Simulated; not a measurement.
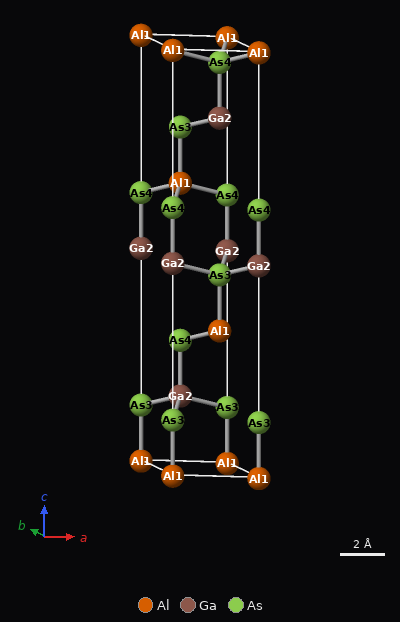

Fig. 1: The structure as given in the input (ball-and-stick view of the cell 3 times as large as that of the calculation, set on its symmetry axes, seen slightly off an axis; atoms are numbered from 1 in the order of the input).

# AlGaAs2: a changed input and its effect

System: AlGaAs2 (R3m, 4 atoms in the cell).
Method of run A: DFT PBE, scalar-relativistic, plane waves, PAW, no spin polarisation.

The structure derives from a Materials Project entry. Text and figures count atoms from 1; the logs count them from 0 in places.

### Input, run A
```yaml
crystal:
  lattice:
    - [1.9918825395, 1.1500139203, 6.5990962963]
    - [-1.9918825395, 1.1500139203, 6.5990962963]
    - [0.0, -2.3000278407, 6.5990962963]
  atoms:
    - { symbol: Al, position: [0.9969820989, 0.9969820989, 0.9969820989] }
    - { symbol: Ga, position: [0.4968717574, 0.4968717574, 0.4968717574] }
    - { symbol: As, position: [0.1285002136, 0.1285002136, 0.1285002136] }
    - { symbol: As, position: [0.6276469301, 0.6276469301, 0.6276469301] }
basis:
  ecutwfc: 420
kpoints:
  mp_grid: { grid: [12, 12, 12] }
hamiltonian:
  xc: pbe
scf:
  occupations: { method: gaussian, width: 0.05 }
output:
  forces: true
  stress: true
  eigenvalues: true
```

Command:
```bash
dft run input.yaml --threads 1 --pin off --max-ram 1331MiB --backend cpu --events-out ev --progress --plain --runs-dir out
```

Hardware: 1 thread of an Arm (aarch64) CPU, shared host.

### Output, shortened to warnings, some set-up lines, iterations and results (run A)
```
Basis set: ecut = 420 eV, 1787 PW (Γ), FFT grids on a1−a3, a2−a3, a3, exchange–correlation on 54×54×96 points (8 copies of the dense FFT grid, shifted against one another)
Symmetry: 6 space group operations
k-points: 189 of 1728 (time reversal used)
Initial density: superposition of atomic densities (neutral atoms: chi_scale 0, normalization atom), corrected by the library's trained network
[...]
SCF iter   1: F=—  HF=-14034.285237 eV  |F-HF|=—  |Δ(HF+E_count)|=         —  Δρ=1.70e-3  dr2=4.91e-3  ethr=1.77e-3  ⟨swp⟩=6.2  Hψ=23111  notcnv=0
SCF iter   2: F=—  HF=-14034.283088 eV  |F-HF|=—  |Δ(HF+E_count)|=   2.15e-3  Δρ=9.34e-4  dr2=1.19e-3  ethr=1.07e-5  ⟨swp⟩=2.0  Hψ=8142  notcnv=0
SCF iter   3: F=—  HF=-14034.283000 eV  |F-HF|=—  |Δ(HF+E_count)|=   8.75e-5  Δρ=5.01e-4  dr2=2.35e-4  ethr=2.58e-6  ⟨swp⟩=2.0  Hψ=7560  notcnv=0
SCF iter   4: F=—  HF=-14034.282893 eV  |F-HF|=—  |Δ(HF+E_count)|=   1.08e-4  Δρ=1.81e-4  dr2=3.79e-5  ethr=5.12e-7  ⟨swp⟩=2.0  Hψ=7559  notcnv=0
SCF iter   5: F=—  HF=-14034.282881 eV  |F-HF|=—  |Δ(HF+E_count)|=   1.15e-5  Δρ=5.93e-5  dr2=3.34e-6  ethr=8.23e-8  ⟨swp⟩=2.0  Hψ=9442  notcnv=0
SCF iter   6: F=—  HF=-14034.282883 eV  |F-HF|=—  |Δ(HF+E_count)|=   1.56e-6  Δρ=1.79e-5  dr2=3.62e-7  ethr=7.26e-9  ⟨swp⟩=2.0  Hψ=9450  notcnv=0
SCF iter   7: F=-14034.282883 eV  HF=-14034.282882 eV  |F-HF|=1.01e-7  |Δ(HF+E_count)|=   3.23e-7  Δρ=7.65e-6  dr2=3.66e-8  ethr=2.17e-10  ⟨swp⟩=6.0  Hψ=23794  notcnv=0
SCF 1 converged in 7 iterations: F = -14034.282883 eV  dr2 = 3.66e-8
SCF converged after 7 iterations
Free energy (F): -14034.282883 eV
Harris-Foulkes:  -14034.282882 eV  (|F-HF|=1.01e-7)
Internal energy: -14034.282883 eV  (E = F + TS)
E sigma→0 (E₀):  -14034.282883 eV
Fermi energy:    7.827960 eV
--- Per-component energies (eV) ---
  E_band       = -587.189016
  E_kinetic    = 346.413396
  E_local      = -6412.234059  (includes V_loc(G=0)·N_el)
  E_nonlocal   = -905.677913
  E_hartree    = 3291.088557
  E_xc         = -267.653762
  E_vxc        = -246.035579  (∫ρ·V_xc dr)
  E_paw        = -6127.288190  (= ΣΔE_a)
  E_vpaw       = 48.162583  (= ΣTr[D̂ρ^β])
  E_aug_tail   = -0.000099  (compensation charges beyond the density's cutoff)
  E_ewald      = -3958.930812
  E_smearing   = -0.000000  (= −TS)
  E_closure    = 0.000000  (closes the sum)
  Σ components = -14034.282883   (vs F -14034.282883, Δ=0.00e0)
--- Forces (eV/Å), atoms counted from 1 ---
  atom   1  Al     0.00000000    -0.00000000     0.96801995
  atom   2  Ga     0.00000000    -0.00000000     1.00887926
  atom   3  As    -0.00000000     0.00000000    -1.18875311
  atom   4  As    -0.00000000     0.00000000    -0.78816675
  max |Σ_I F_I| component: 2.07e-5 eV/Å
--- Stress (GPa, compression-positive) ---
        5.638132       0.000000       0.000000
        0.000000       5.638132       0.000000
        0.000000       0.000000      -1.042826
  P = ⅓ Tr σ = 3.4111 GPa (34.111 kbar)
```

For run B the input was changed thus:
```diff
-    - [1.9918825395, 1.1500139203, 6.5990962963]
-    - [-1.9918825395, 1.1500139203, 6.5990962963]
-    - [0.0, -2.3000278407, 6.5990962963]
+    - [1.9079255518, 1.1015413309, 6.8160267034]
+    - [-1.9079255518, 1.1015413309, 6.8160267034]
+    - [0.0, -2.2030826619, 6.8160267034]
-    - { symbol: Al, position: [0.9969820989, 0.9969820989, 0.9969820989] }
-    - { symbol: Ga, position: [0.4968717574, 0.4968717574, 0.4968717574] }
-    - { symbol: As, position: [0.1285002136, 0.1285002136, 0.1285002136] }
-    - { symbol: As, position: [0.6276469301, 0.6276469301, 0.6276469301] }
+    - { symbol: Al, position: [0.9997333938, 0.9997333938, 0.9997333938] }
+    - { symbol: Ga, position: [0.4994551176, 0.4994551176, 0.4994551176] }
+    - { symbol: As, position: [0.1359800259, 0.1359800259, 0.1359800259] }
+    - { symbol: As, position: [0.6148324628, 0.6148324628, 0.6148324628] }
-  xc: pbe
+  xc: pbesol
+  populations: true
```

How does run B compare with run A?

The total energies belong to different methods, so their difference says nothing on which is more stable or more accurate. The gap on the mesh goes from 0.56 to 0.65 eV. The pressure goes from 3.41 to 7.00 GPa. The largest force goes from 1.189 to 2.769 eV/Å. The volume per atom goes from 22.67 to 21.49 Å³. The functional changes from PBE to PBEsol. The number of SCF iterations is the same. The plane waves at Γ go from 1787 to 1661.

### Output, shortened to warnings, some set-up lines, iterations and results (run B)
```
Basis set: ecut = 420 eV, 1661 PW (Γ), FFT grids on a1−a3, a2−a3, a3, exchange–correlation on 54×54×96 points (8 copies of the dense FFT grid, shifted against one another)
Symmetry: 6 space group operations
k-points: 189 of 1728 (time reversal used)
Initial density: superposition of atomic densities (neutral atoms: chi_scale 0, normalization atom), corrected by the library's trained network
[...]
SCF iter   1: F=—  HF=-13894.462384 eV  |F-HF|=—  |Δ(HF+E_count)|=         —  Δρ=2.62e-3  dr2=8.46e-3  ethr=1.77e-3  ⟨swp⟩=6.2  Hψ=24088  notcnv=0
SCF iter   2: F=—  HF=-13894.459366 eV  |F-HF|=—  |Δ(HF+E_count)|=   3.02e-3  Δρ=1.25e-3  dr2=2.09e-3  ethr=1.84e-5  ⟨swp⟩=2.8  Hψ=11514  notcnv=0  defer=13
SCF iter   3: F=—  HF=-13894.459153 eV  |F-HF|=—  |Δ(HF+E_count)|=   2.13e-4  Δρ=5.63e-4  dr2=3.78e-4  ethr=4.54e-6  ⟨swp⟩=2.0  Hψ=7448  notcnv=0  defer=14
SCF iter   4: F=—  HF=-13894.459128 eV  |F-HF|=—  |Δ(HF+E_count)|=   2.45e-5  Δρ=2.15e-4  dr2=3.96e-5  ethr=8.22e-7  ⟨swp⟩=2.0  Hψ=7554  notcnv=0  defer=14
SCF iter   5: F=—  HF=-13894.459133 eV  |F-HF|=—  |Δ(HF+E_count)|=   4.63e-6  Δρ=7.26e-5  dr2=4.96e-6  ethr=8.61e-8  ⟨swp⟩=2.0  Hψ=7560  notcnv=0  defer=14
SCF iter   6: F=—  HF=-13894.459137 eV  |F-HF|=—  |Δ(HF+E_count)|=   4.30e-6  Δρ=1.92e-5  dr2=2.76e-7  ethr=1.08e-8  ⟨swp⟩=2.9  Hψ=9075  notcnv=0  defer=14
SCF iter   7: F=-13894.459137 eV  HF=-13894.459137 eV  |F-HF|=4.08e-9  |Δ(HF+E_count)|=   3.49e-7  Δρ=4.82e-6  dr2=1.94e-8  ethr=2.17e-10  ⟨swp⟩=8.0  Hψ=24703  notcnv=0
SCF 1 converged in 7 iterations: F = -13894.459137 eV  dr2 = 1.94e-8
SCF converged after 7 iterations
Free energy (F): -13894.459137 eV
Harris-Foulkes:  -13894.459137 eV  (|F-HF|=4.08e-9)
Internal energy: -13894.459137 eV  (E = F + TS)
E sigma→0 (E₀):  -13894.459137 eV
Fermi energy:    8.520383 eV
--- Per-component energies (eV) ---
  E_band       = -568.321458
  E_kinetic    = 350.100752
  E_local      = -6735.771890  (includes V_loc(G=0)·N_el)
  E_nonlocal   = -900.364134
  E_hartree    = 3458.887538
  E_xc         = -267.482769
  E_vxc        = -248.685823  (∫ρ·V_xc dr)
  E_paw        = -5989.585643  (= ΣΔE_a)
  E_vpaw       = 48.624331  (= ΣTr[D̂ρ^β])
  E_aug_tail   = -0.000092  (compensation charges beyond the density's cutoff)
  E_ewald      = -3813.057874
  E_core_change = 2.814974  (= ΣΔE_core)
  E_smearing   = -0.000000  (= −TS)
  E_closure    = -0.000000  (closes the sum)
  Σ components = -13894.459137   (vs F -13894.459137, Δ=0.00e0)
--- Forces (eV/Å), atoms counted from 1 ---
  atom   1  Al    -0.00000000    -0.00000000     0.19320439
  atom   2  Ga     0.00000000    -0.00000000     0.58092893
  atom   3  As    -0.00000000     0.00000000    -2.76868495
  atom   4  As     0.00000000    -0.00000000     1.99454422
  max |Σ_I F_I| component: 7.41e-6 eV/Å
--- Stress (GPa, compression-positive) ---
       11.263959       0.000000       0.000000
        0.000000      11.263959       0.000000
        0.000000       0.000000      -1.535933
  P = ⅓ Tr σ = 6.9973 GPa (69.973 kbar)
--- Löwdin populations: 4 sites ---
  site symbol       q [e]
     0     Al      2.6509
     1     Ga     12.9566
     2     As     15.0309
     3     As     15.2615
  spilling = 0.002175 (of n_electrons = 46.000000)
```

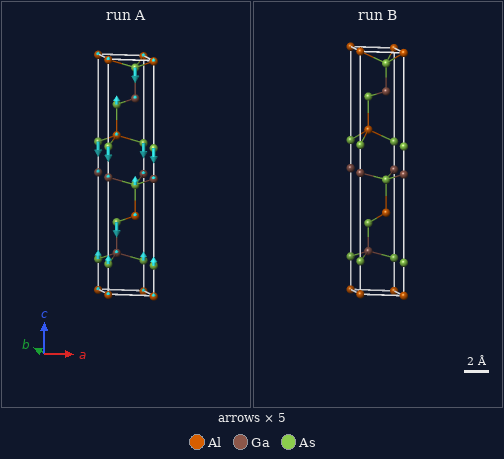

Fig. 2: The two input geometries at one scale (ball-and-stick view of the cell 3 times as large as that of the calculation, set on its symmetry axes, seen slightly off an axis). The teal arrows on the first give the shifts of the atoms relative to the cell, with their mean removed, magnified 5 times. An As atom moves most relative to the cell: 0.26 Å. By element the largest moves are As 0.26 Å, Al 0.06 Å, Ga 0.05 Å. (The mean shift of all atoms is removed.) Cell: a = b 3.984 → 3.816 Å (−4.2 %), c 19.797 → 20.448 Å (+3.3 %). Volume −5.2 %. Among the contacts that change: As–Ga 2.589 → 2.359 Å, Al–As 2.604 → 2.786 Å, As–Ga 2.402 → 2.288 Å, Al–As 2.408 → 2.442 Å.

### The two runs side by side

| quantity | run A | run B |
| --- | --- | --- |
| outcome | converged | converged |
| free energy per atom (eV) | −3508.5707 | −3473.6148 |
| gap on the mesh (eV) | 0.56 | 0.65 |
| pressure (GPa) | 3.41 | 7.00 |
| volume per atom (Å³) | 22.67 | 21.49 |
| largest force (eV/Å) | 1.189 | 2.769 |
| SCF iterations | 7 | 7 |
| irreducible k-points | 189 | 189 |
| plane waves at Γ | 1787 | 1661 |
| wall time (shared host) | 50 s | 57 s |
